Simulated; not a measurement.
System: SiO₂, space group I4_122, 12 atoms in the primitive cell.

```cif
data_structure
_symmetry_space_group_name_H-M 'I4_122'
_symmetry_Int_Tables_number 98
_cell_length_a 5.6758
_cell_length_b 5.6758
_cell_length_c 11.3204
_cell_angle_alpha 90.000
_cell_angle_beta 90.000
_cell_angle_gamma 90.000
_cell_volume 364.68
loop_
_atom_site_label
_atom_site_type_symbol
_atom_site_symmetry_multiplicity
_atom_site_Wyckoff_symbol
_atom_site_fract_x
_atom_site_fract_y
_atom_site_fract_z
_atom_site_occupancy
Si1 Si 8 f 0.13862 0.75000 0.12500 1
O1 O 8 c 0.00000 0.50000 0.13373 1
O2 O 8 e 0.71788 0.21788 0.25000 1
```

PBEsol, built-in PAW, no spin polarisation, no spin-orbit coupling, 7×7×7 k mesh, 420 eV cutoff.

What will the band structure look like? The path is Γ–X–Y–Σ–Γ–Z–Σ1–N–P–Y1–Z|X–P.

The material is gapped. The gap along this path is 4.82 eV and direct: both edges lie at Γ. At X the top valence band lies only 0.08 eV lower. The top valence level at Γ is a single band, not degenerate (spin aside). The top valence band spans 0.5 eV and the lowest conduction band 2.6 eV. The direct gaps are 7.03 eV at Y1, 6.97 eV at Σ and 4.82 eV at Γ.

The PAW data sets were made with another functional. LDA, GGA and most meta-GGA functionals understate gaps. The usual form of SiO2 is α-quartz. In reduced coordinates of the cell that was run, X is (0, 0, 0.5), Y is (−0.126, 0.126, 0.5), Σ is (−0.313, 0.313, 0.313), Z is (0.5, 0.5, −0.5), Σ1 is (0.313, 0.687, −0.313), N is (0, 0.5, 0), P is (0.25, 0.25, 0.25) and Y1 is (0.5, 0.5, −0.126).

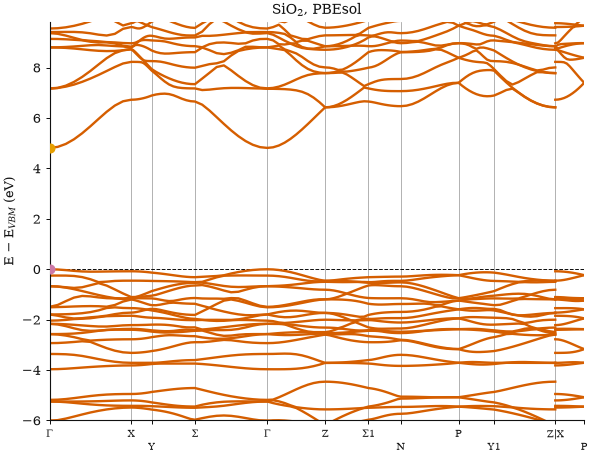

Band structure. Energies are counted from the top of the valence band.

Time and hardware: the PBEsol band structure behind this (12 atoms in its input) needed 33 s on 4 threads of Arm Neoverse V2, with a peak memory of 0.96 GiB. Launch command: `dft run input.yaml --threads 4 --pin off --max-ram 11264MiB --backend cpu --events-out ev --progress --plain --runs-dir out`. The host was shared, so the time is rough. The program was a development build.
